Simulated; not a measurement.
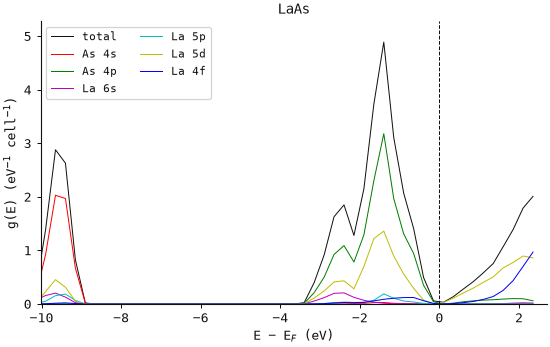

Write a caption that states what the plot shows.

Density of states of LaAs, space group Fm-3m, 2 atoms in the cell. Method: DFT with r2SCAN, PAW plane waves, no spin polarisation, 10×10×10 k mesh, 500 eV cutoff, Fermi-Dirac smearing of 0.1 eV. Energies are counted from the Fermi level. The partial curves are projected on Löwdin-orthogonalised atomic shells.

It is a metal. The density of states at the Fermi level isn't well fixed here: it changes fast, and within 0.3 eV it runs from 0.032 to 0.32 per eV and cell. The tallest peak in the window is at −1.4 eV; by projected weight it is As 4p (65 %) and La 5d (30 %).

Run time: the run behind this (2 atoms in its input) took 19 s of wall time on one thread of Arm Neoverse V2. The host was shared, so the time is rough. The program was a development build.
